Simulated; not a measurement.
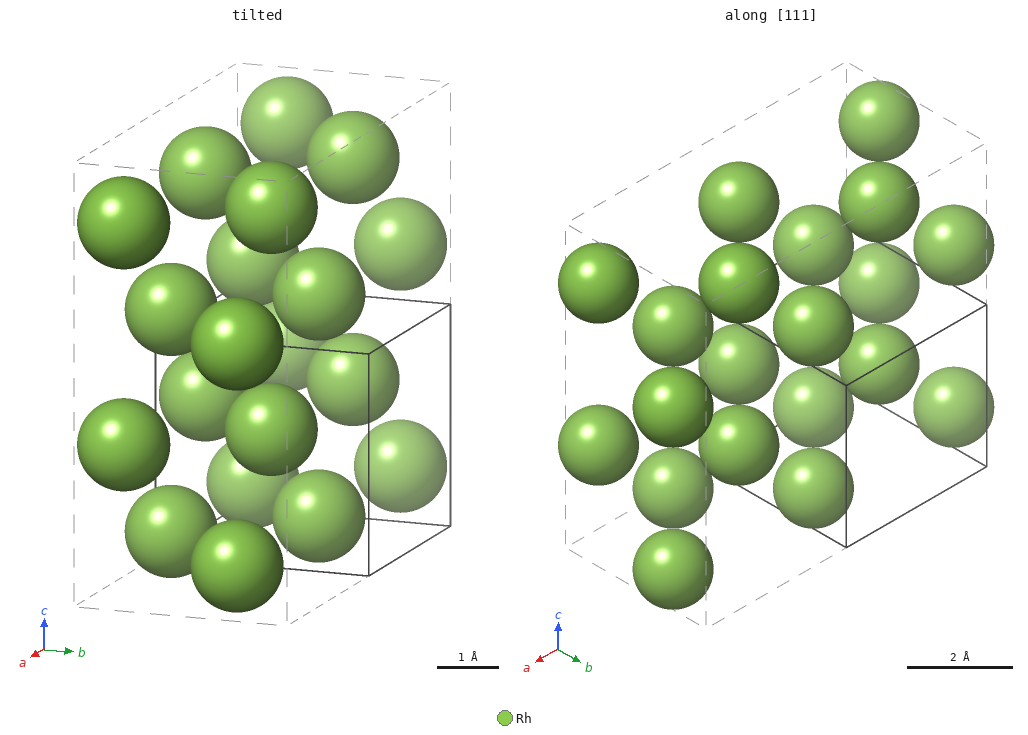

The crystal in a spheres-only representation, seen slightly off an axis and along [111]. A block of 2×1×2 cells is shown, with one conventional unit cell in solid outline. Cell: a = 3.803 Å, b = 3.803 Å, c = 3.803 Å, α = 90.00°, β = 90.00°, γ = 90.00°.

In words:

- The element is rhodium.
- The structure has Cmcm (No. 63) symmetry and a base-centred orthorhombic lattice.
- The cell holds four atoms.
- The coordination shell of Rh holds twelve Rh in a distorted cuboctahedral arrangement at about 2.6 to 2.8 Å.

The starting point was a structure as deposited in the Crystallography Open Database. The cell was then strained or its atoms displaced on purpose. It went into a calculation with the program.

At this level of theory the cell isn't at rest (compressed, at 7 GPa and force components up to 0.8 eV/Å), so its distances can differ from those at equilibrium, the more so the softer the solid.

The PBE single point behind this (2 atoms in its input) needed 6 s (wall time) on 2 threads of Intel Xeon Platinum 8488C (Sapphire Rapids), with a peak memory of 0.57 GiB. The host was shared, and the program was a development build.
